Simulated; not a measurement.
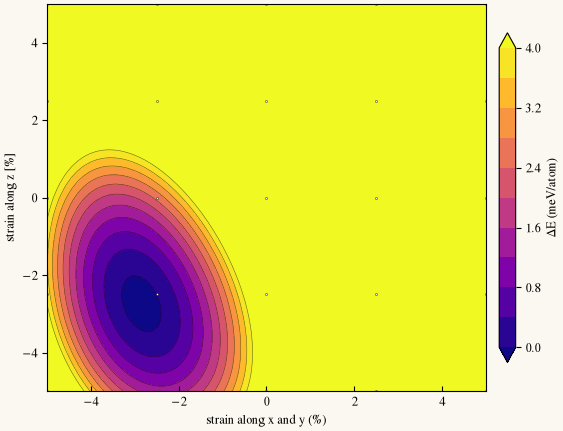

KMgH₃ (Pm-3m, No. 221; 5 atoms in the cell). The cell is strained homogeneously, by one strain along x and y and another along z, with fractional coordinates fixed (x, y and z along the cube axes). First axis: strain along x and y. Second axis: strain along z. The scan uses a 5 × 5 grid. All energies are given in meV/atom relative to the lowest grid point. The reference cell is the one listed in the database, not relaxed at this level. These are results of DFT LDA, scalar-relativistic, plane waves, PAW, not measurements. Settings: cutoff 420 eV, k-mesh 8×8×8, gaussian smearing 0.05 eV, no spin polarisation.

Drawn: filled contours, dots at the grid points, one colour for all values above the top of the scale. Between grid points the surface is interpolated.

Estimate the clamped-ion elastic constants that this map fixes.

Answer. With the cell volume of 65.2 Å³, the curvatures of the interpolated surface at its minimum give C₁₁ + C₂₂ + 2C₁₂ ≈ 198 GPa, C₃₃ ≈ 79 GPa and C₁₃ + C₂₃ ≈ 39 GPa (clamped ions, Cartesian axes of the cell). A stretch of 1 % along z with free sides (kept equal in x and y) would change the in-plane lengths by about −0.20 %.
